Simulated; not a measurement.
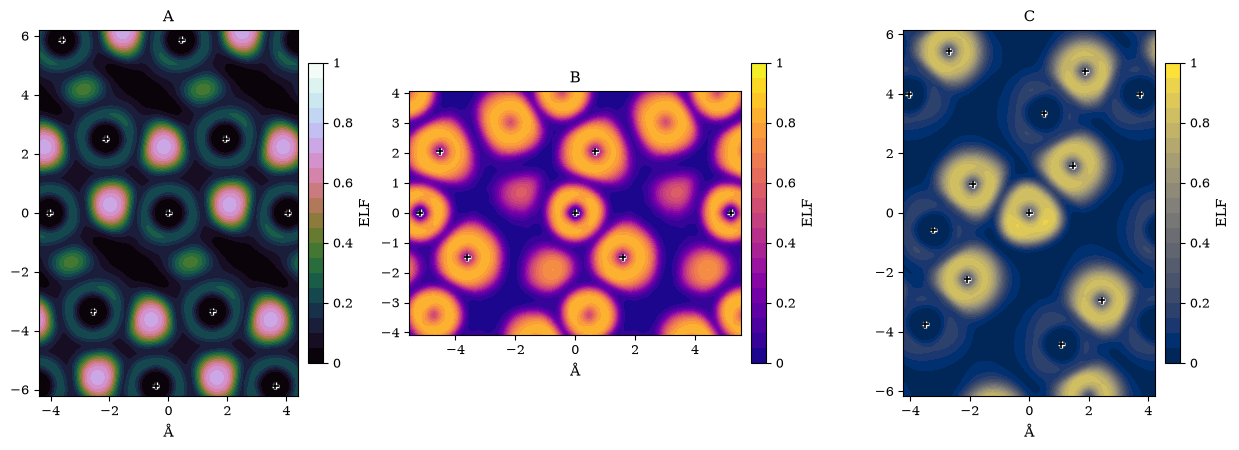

The electron localisation function of 3 systems, each on a plane through atoms (crosses mark nuclei in the plane).

Computed with DFT PBE, scalar-relativistic, plane waves, PAW.

System 1: In₂O₃, the (11̄0) plane of the calculation cell. Space group R-3c; a cell that goes back to a database of computed crystals (as listed there, or changed since), not necessarily the ambient phase.

```
CELL_PARAMETERS angstrom
-5.57524 -3.21886 4.91903
5.57524 -3.21886 4.91903
0.00000 6.43773 4.91903
ATOMIC_POSITIONS crystal
In 0.64280 0.64280 0.64280
In 0.14280 0.14280 0.64280
In 0.14280 0.64280 0.14280
In 0.64280 0.14280 0.14280
In 0.85720 0.85720 0.85720
In 0.35720 0.35720 0.85720
In 0.35720 0.85720 0.35720
In 0.85720 0.35720 0.35720
In 0.35720 0.35720 0.35720
In 0.85720 0.85720 0.35720
In 0.85720 0.35720 0.85720
In 0.35720 0.85720 0.85720
In 0.14280 0.14280 0.14280
In 0.64280 0.64280 0.14280
In 0.64280 0.14280 0.64280
In 0.14280 0.64280 0.64280
O 0.60172 0.25000 0.39828
O 0.10172 0.75000 0.39828
O 0.10172 0.25000 0.89828
O 0.60172 0.75000 0.89828
O 0.25000 0.39828 0.60172
O 0.75000 0.89828 0.60172
O 0.75000 0.39828 0.10172
O 0.25000 0.89828 0.10172
O 0.39828 0.60172 0.25000
O 0.89828 0.10172 0.25000
O 0.89828 0.60172 0.75000
O 0.39828 0.10172 0.75000
O 0.39828 0.75000 0.60172
O 0.89828 0.25000 0.60172
O 0.89828 0.75000 0.10172
O 0.39828 0.25000 0.10172
O 0.60172 0.39828 0.75000
O 0.10172 0.89828 0.75000
O 0.10172 0.39828 0.25000
O 0.60172 0.89828 0.25000
O 0.75000 0.60172 0.39828
O 0.25000 0.10172 0.39828
O 0.25000 0.60172 0.89828
O 0.75000 0.10172 0.89828
```

System 2: YZn₁₇O₁₈ (cell with a defect), the (011̄) plane of the calculation cell. Spin-polarised.

```xyz
36
Lattice="0.0000 5.6801 5.2932 -4.9191 -2.8400 5.2932 4.9191 -2.8400 5.2932" Properties=species:S:1:pos:R:3 pbc="T T T"
Y     0.0000   -1.8933    7.8362
Zn   -1.6756    1.0022    7.9493
Zn    3.3454   -1.8900    7.9493
Zn   -3.3454   -1.8900    7.9493
Zn    1.6756    1.0022    7.9493
Zn    1.6698    0.8879   13.2425
Zn    0.0000    3.7867    8.0089
Zn    0.0000   -1.8933   13.2735
Zn   -1.6698    0.8879   13.2425
Zn   -1.7009   -0.9113    5.2134
Zn    1.6627   -0.9333   10.6221
Zn    1.7009   -0.9113    5.2134
Zn    0.0000   -3.8133   10.6221
Zn    0.0000    1.9069    5.3278
Zn    0.0000    1.8226   10.5065
Zn    3.2911    1.8866   10.6210
Zn   -1.6627   -0.9333   10.6221
Zn   -3.2911    1.8866   10.6210
O     0.0000   -1.8933    9.9893
O    -1.6644    0.9334    9.9389
O    -1.6388    0.9747    4.6458
O     1.6388    0.9747    4.6458
O     1.6644    0.9334    9.9389
O    -3.3032   -1.9081    4.6458
O     0.0000   -1.8934    4.7800
O     0.0000    3.7867    4.6782
O     3.3032   -1.9081    4.6458
O    -1.7720   -0.8703    7.2389
O    -3.3014    1.8806    7.2985
O     1.7720   -0.8703    7.2389
O     0.0000    1.9188    2.0054
O     0.0000    1.8955    7.3388
O     0.0000    1.7406   12.5321
O    -1.6378   -0.9478    2.0457
O     3.3014    1.8806    7.2985
O     1.6378   -0.9478    2.0457
```

System 3: ZrO₂, the (011̄) plane of the conventional cell. Space group P2₁/c; a cell that goes back to a database of computed crystals (as listed there, or changed since), not necessarily the ambient phase.

**Match each panel to its system.**

Panel A is system 1, In₂O₃: the plane holds In. Panel B is system 3, ZrO₂: the plane holds Zr and O. Zr–O (2.17 Å): the ELF peaks at about 0.85 in the valence shell of O, 0.6 Å from its nucleus, and drops to about 0.20 between the two atoms: no localised pair shows between them. Panel C is system 2, YZn₁₇O₁₈: the plane holds Y, Zn and O. Zn–O (1.99 Å): the ELF peaks at about 0.85 in the valence shell of O, 0.6 Å from its nucleus, and is about 0.25 at the midpoint: no shared electron pair shows on this line.

Wall-clock times: PBE single point (40 atoms), 3.6 s; PBE cell relaxation (12 atoms), 34 s; PBE relaxation (36 atoms), 75 s. They ran on 8 threads of Arm Neoverse V1. Launch command: `dft run input.yaml --threads 8 --pin off --max-ram 16384MiB --backend cpu --events-out ev --progress --plain --runs-dir out`. Each time covers all that its run computed. The hosts were shared, and the program was a development build.
